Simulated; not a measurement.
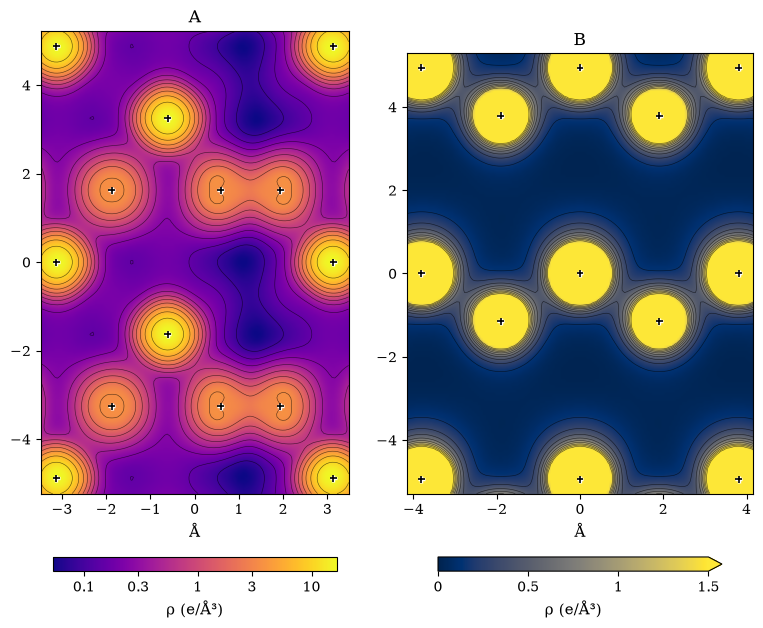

The valence pseudo-density of 2 systems, each on a plane through atoms (crosses mark nuclei in the plane).

These are results of DFT r2SCAN, scalar-relativistic, plane waves, PAW, not measurements.

System 1: V2N3, the (110) plane of the conventional cell. Space group P-3m1; a cell that goes back to a database of computed crystals (as listed there, or changed since), not necessarily the ambient phase; computed pressure about −5 GPa in this cell; spin-polarised.

```yaml
crystal:
  lattice:
    - [2.81802, 0.00000, 0.00000]
    - [-1.40901, 2.44048, 0.00000]
    - [0.00000, 0.00000, 6.25706]
  atoms:
    - { symbol: V, position: [0.66667, 0.33333, 0.29881] }
    - { symbol: V, position: [0.33333, 0.66667, 0.70119] }
    - { symbol: N, position: [0.00000, 0.00000, 0.50000] }
    - { symbol: N, position: [0.00000, 0.00000, 0.10758] }
    - { symbol: N, position: [0.00000, 0.00000, 0.89242] }
```

System 2: SnO, the (100) plane of the conventional cell. Space group P4/nmm; a cell that goes back to a database of computed crystals (as listed there, or changed since), not necessarily the ambient phase.

```cif
data_structure
_symmetry_space_group_name_H-M 'P 1'
_symmetry_Int_Tables_number 1
_cell_length_a 3.8078
_cell_length_b 3.8078
_cell_length_c 4.9361
_cell_angle_alpha 90.000
_cell_angle_beta 90.000
_cell_angle_gamma 90.000
_cell_volume 71.57
loop_
_atom_site_label
_atom_site_type_symbol
_atom_site_fract_x
_atom_site_fract_y
_atom_site_fract_z
_atom_site_occupancy
Sn1 Sn 0.00000 0.50000 0.23239 1
Sn2 Sn 0.50000 0.00000 0.76761 1
O1 O 0.50000 0.50000 0.00000 1
O2 O 0.00000 0.00000 0.00000 1
```

**Which map belongs to which system?**

Panel A is system 1, V2N3: the plane holds V and N. N–N (1.35 Å): the density is about 2.5 e/Å³ at the midpoint. Panel B is system 2, SnO: the plane holds Sn and O. Sn–O (2.22 Å): ρ is about 0.47 e/Å³ halfway.

Wall-clock times: r2SCAN cell relaxation (4 atoms), 2.1 min; r2SCAN relaxation (5 atoms), 2.5 min. They ran on one thread of Intel Xeon Platinum 8375C (Ice Lake). Launch command: `dft run input.yaml --threads 1 --pin off --max-ram 2560MiB --backend cpu --events-out ev --progress --plain --runs-dir out`. This isn't a like-for-like benchmark. The hosts were shared with other jobs. The program was a development build.
